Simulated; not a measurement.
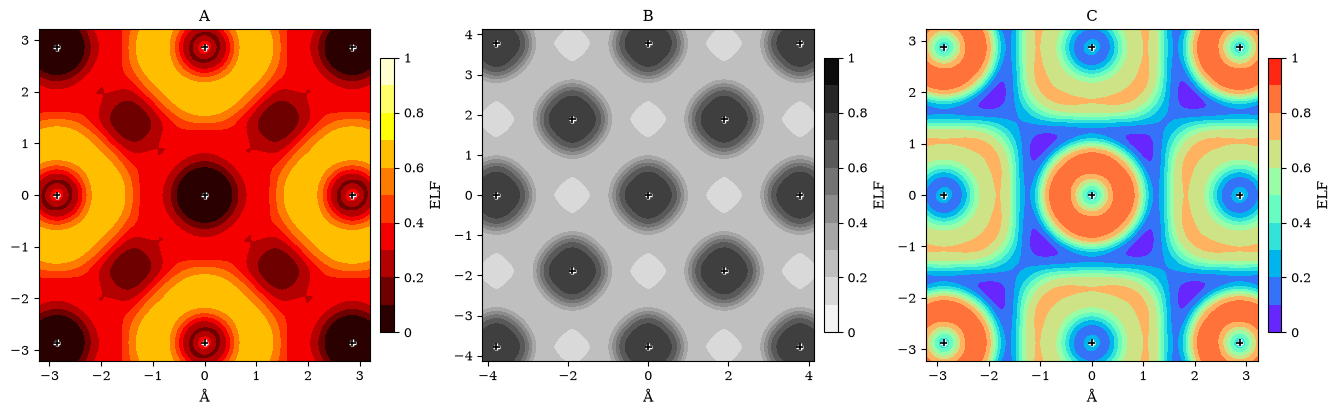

The electron localisation function of 3 systems, each on a plane through atoms (crosses mark nuclei in the plane).

These are results of DFT PBEsol, scalar-relativistic, plane waves, PAW, not measurements.

System 1: YAs, the (100) plane of the conventional cell. Space group Fm-3m.

System 2: Rh, the (100) plane of the conventional cell. Space group Fm-3m; computed without spin polarisation.

```
Rh
1.0
     3.77998    0.00000    0.00000
     0.00000    3.77998    0.00000
     0.00000    0.00000    3.77998
Rh
4
Direct
  0.00000 0.00000 0.00000
  0.50000 0.50000 0.00000
  0.50000 0.00000 0.50000
  0.00000 0.50000 0.50000
```

System 3: SnAs, the (100) plane of the conventional cell. Space group Fm-3m; computed without spin polarisation.

```
CELL_PARAMETERS angstrom
5.71534 0.00000 0.00000
0.00000 5.71534 0.00000
0.00000 0.00000 5.71534
ATOMIC_POSITIONS crystal
Sn 0.00000 0.00000 0.00000
Sn 0.50000 0.50000 0.00000
Sn 0.50000 0.00000 0.50000
Sn 0.00000 0.50000 0.50000
As 0.50000 0.00000 0.00000
As 0.00000 0.50000 0.00000
As 0.00000 0.00000 0.50000
As 0.50000 0.50000 0.50000
```

Q: Match each panel to its system.

A: Panel A is system 3, SnAs: the plane holds Sn and As. Sn–As (2.86 Å): the ELF is about 0.55 at the midpoint. Panel B is system 2, Rh: the plane holds Rh. Rh–Rh (2.67 Å): the ELF is about 0.25 at the midpoint (no localised pair shows between them). Panel C is system 1, YAs: the plane holds Y and As. Y–As (2.87 Å): the ELF is about 0.35 at the midpoint.

Time and hardware: 3 timed runs behind this (PBEsol cell relaxation) took 14 to 17 s of wall time each, on one thread of various Arm Neoverse and Intel Xeon processors. Launch command: `dft run input.yaml --threads 1 --pin off --max-ram 2560MiB --backend cpu --events-out ev --progress --plain --runs-dir out`. The hosts were shared with other jobs. The program was a development build.
